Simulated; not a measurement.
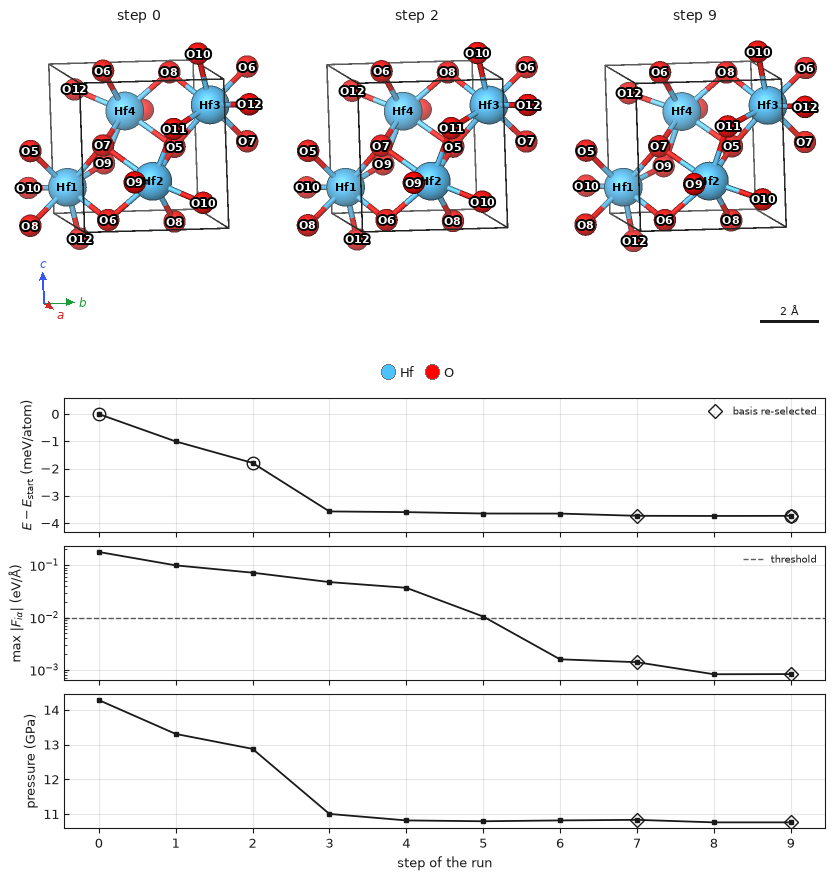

Frames of a relaxation of solid HfO2 (set up in P2_1/c), marked on the history of the run. Style: ball-and-stick. Shown: the cell of the calculation, slightly off an axis.

Case: volume × 0.94, shape and atoms relaxed.

The calculation used an electronic-structure code, DFT PBE, scalar-relativistic, plane waves, PAW.

Input
```yaml
crystal:
  lattice:
    - [5.0442001874, 0.0, 0.0022950825]
    - [0.0, 5.1441640028, 0.0]
    - [-0.8439272303, 0.0, 5.1409375071]
  atoms:
    - { symbol: Hf, position: [0.2770291567, 0.0418942842, 0.2082958664] }
    - { symbol: Hf, position: [0.7229708433, 0.5418942842, 0.2917041336] }
    - { symbol: Hf, position: [0.7229708433, 0.9581057158, 0.7917041336] }
    - { symbol: Hf, position: [0.2770291567, 0.4581057158, 0.7082958664] }
    - { symbol: O, position: [0.4456968006, 0.7589769774, 0.4812322978] }
    - { symbol: O, position: [0.5543031994, 0.2589769774, 0.0187677022] }
    - { symbol: O, position: [0.5543031994, 0.2410230226, 0.5187677022] }
    - { symbol: O, position: [0.4456968006, 0.7410230226, 0.9812322978] }
    - { symbol: O, position: [0.0747898402, 0.3435642102, 0.3351706381] }
    - { symbol: O, position: [0.9252101598, 0.8435642102, 0.1648293619] }
    - { symbol: O, position: [0.9252101598, 0.6564357898, 0.6648293619] }
    - { symbol: O, position: [0.0747898402, 0.1564357898, 0.8351706381] }
basis:
  ecutwfc: 420
kpoints:
  mp_grid: { grid: [6, 6, 6] }
hamiltonian:
  xc: pbe
scf:
  occupations: { method: gaussian, width: 0.02 }
output:
  forces: true
  stress: true
  eigenvalues: true
relax:
  adjacent_minimum: "off"
  f_tol: 0.01
  max_steps: 30
  cell: { stress_tol: 0.1, fix: [volume] }
```

Command:
```bash
dft run input.yaml --threads 4 --pin off --max-ram 10240MiB --backend cpu --events-out ev --progress --plain --runs-dir out
```

**What happens along the run?**

The largest moves relative to the cell, 0.14 Å, are those of O9, O10, O11 and O12. O9 goes along [1 2 −2]. By element the largest moves are O 0.14 Å, Hf 0.01 Å. The drawn cell changes at constant volume: a 5.044 → 5.029 Å (−0.3 %), b 5.144 → 5.199 Å (+1.1 %), c 5.210 → 5.159 Å (−1.0 %), β 99.3° → 98.5°. Among the contacts that change: Hf1–O12 2.127 → 2.162 Å, Hf1–Hf3 3.396 → 3.363 Å, Hf1–O9 2.026 → 2.051 Å, Hf1–O6 2.150 → 2.173 Å. Bond angles that change, for instance: Hf1–O12–Hf4 108.5° → 106.5°. The space group stays P2_1/c (No. 14). The energy falls by 3.7 meV per atom in 7 accepted moves (9 points after the start). Largest force component: 0.18 eV/Å at the start, 0.00083 eV/Å at the end. Pressure: 14.28 GPa at the start and 10.76 GPa at the end. The SCF was repeated twice at an unchanged geometry on a basis and grid sized afresh for the cell, which shifted the energy by 0.1 meV per atom at most. Cost: 5.4 min on 4 threads of Intel(R) Xeon(R) Processor @ 2.50GHz (Skylake/Cascade Lake), on a shared host, peak memory 1.1 GiB. Energy changes below include the shifts from bases selected anew. From step 0 to 2: O atoms move most (0.04 Å), energy −1.8 meV per atom. From step 2 to 9: O atoms move most (0.10 Å), energy −1.9 meV per atom.
